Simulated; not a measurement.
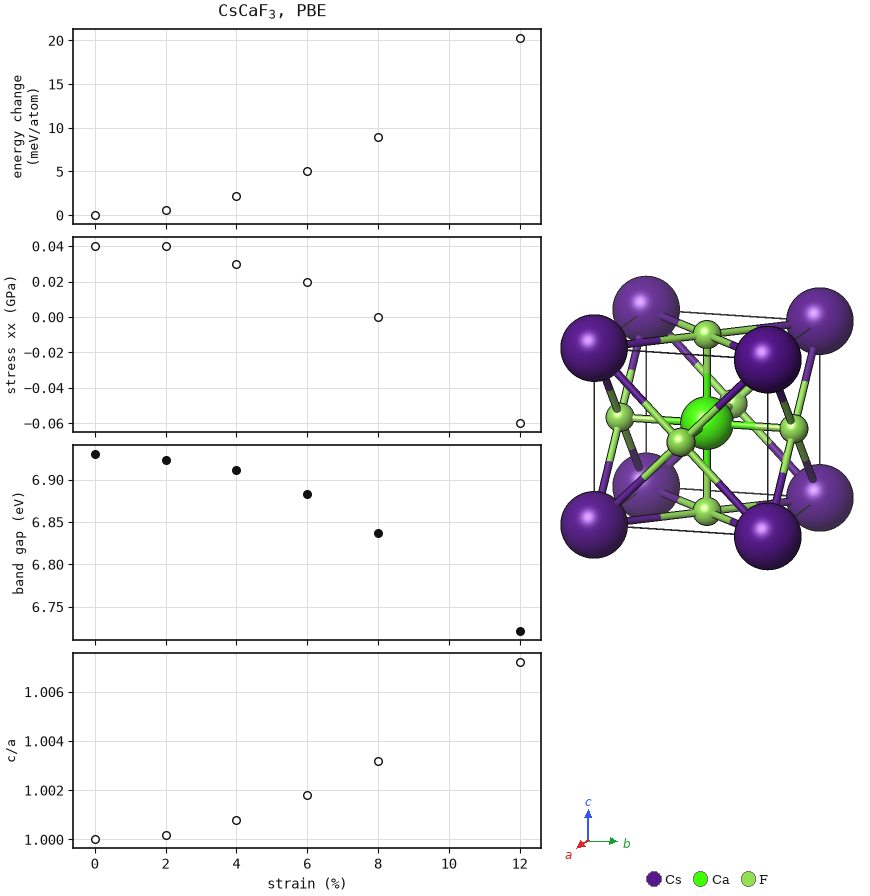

The figure shows the energy change, stress xx, band gap and c/a against strain for CsCaF₃, space group Pm-3m (No. 221). The cell is drawn beside the plot.

Cell as given: a = 4.579 Å, b = 4.579 Å, c = 4.579 Å, α = 90.00°, β = 90.00°, γ = 90.00°; 5 atoms.

Computed with an electronic-structure code: energy, stress and cell of a relaxed crystal along a series of strains, atoms and what the cell freedom names relaxed within the symmetry; stress is positive in compression; plane waves with PAW datasets, Γ-centred k mesh; energies extrapolated to zero smearing. Level: PBE, no spin polarisation.

- wave cutoff: 420 eV
- k mesh: 6×6×6
- occupations: Gaussian
- smearing width: 0.02 eV
- strain kind: shear ca
- cell freedom: cell held, c moved along a by strain times its height

**What does the energy change do across the range?**

It rises from 0.00 meV/atom at strain 0 % to 20.28 meV/atom at 12 %.

**Read off the course of the stress xx.**

It falls from 0.04 GPa at strain 0 % to −0.06 GPa at 12 %, and changes sign near 8 %.

**Does the gap close anywhere in the range?**

It stays open and runs from 6.930 eV at strain 0 % to 6.721 eV at 12 %.

**How does the c/a vary with strain?**

It rises from 1.0000 at strain 0 % to 1.0072 at 12 %.

Timing: 6 timed runs behind this (PBE single point; inputs of 5 atoms) needed 2.1 to 9.2 s of wall time each (median 6.9 s), on one thread of Intel Xeon Platinum 8375C (Ice Lake). Launch command: `dft run input.yaml --threads 1 --pin off --max-ram 2560MiB --backend cpu --events-out ev --progress --plain --runs-dir out`. The hosts were shared, and the program was a development build.
